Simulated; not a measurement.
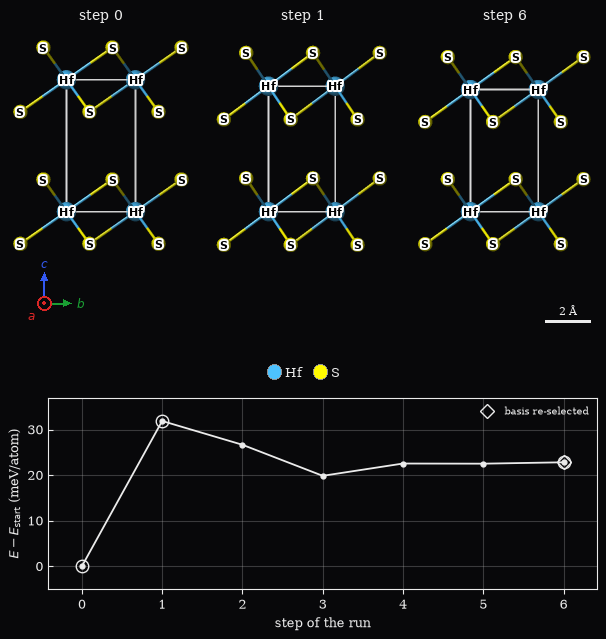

Frames of a relaxation of solid HfS₂ (set up in P-3m1), marked on the history of the run. The picture is a ball-and-stick view of the cell of the calculation, seen along the a axis.

Case: relaxed at 4 GPa.

Level of theory: DFT PBEsol, scalar-relativistic, plane waves, PAW.

Input
```yaml
crystal:
  lattice:
    - [3.592431107, 0.0, 0.0]
    - [-1.7962155535, 3.1111366, 0.0]
    - [0.0, 0.0, 5.9459213472]
  atoms:
    - { symbol: Hf, position: [0.0, 0.0, 0.0] }
    - { symbol: S, position: [0.6666666667, 0.3333333333, 0.7562194201] }
    - { symbol: S, position: [0.3333333333, 0.6666666667, 0.2437805799] }
basis:
  ecutwfc: 420
kpoints:
  mp_grid: { grid: [12, 12, 6] }
hamiltonian:
  xc: pbesol
scf:
  occupations: { method: fixed }
output:
  forces: true
  stress: true
  eigenvalues: true
relax:
  adjacent_minimum: "off"
  f_tol: 0.001
  max_steps: 60
  cell: { stress_tol: 0.02, p_target: 4.0 }
```

Launched with:
```bash
dft run input.yaml --threads 1 --pin off --max-ram 3072MiB --backend cpu --events-out ev --progress --plain --runs-dir out
```

**Describe the path.**

After 5 accepted moves (6 points after the start) the energy has risen by 22.8 meV per atom. With the target pressure of 4 GPa, the enthalpy E + pV changes by −35.9 meV per atom. The pressure goes from 0.00 to 4.00 GPa. At 1 point the geometry stayed and the basis and grid were re-selected for the new cell (energy shift of 0.3 meV per atom at most each time). The largest moves relative to the cell, 0.12 Å, are those of S2 and S3. S2 goes along −c. Hf stays in place. The drawn cell changes as follows: a = b 3.592 → 3.529 Å (−1.8 %), c 5.946 → 5.506 Å (−7.4 %); the volume changes by −10.6 %. Near-neighbour distances that change, for instance: Hf1–S2 2.530 → 2.509 Å. The space group stays P-3m1 (No. 164). The run took 48 s on 1 thread of Arm Neoverse V2, with other jobs on the host, peak memory 0.42 GiB. From step 0 to 1: S atoms move most (0.12 Å), volume −10.9 %, energy +31.9 meV per atom. From step 1 to 6: volume +0.4 %, energy −9.1 meV per atom.

Limits of the set-up: layers or molecules are held without a dispersion correction, so their spacing is unreliable.
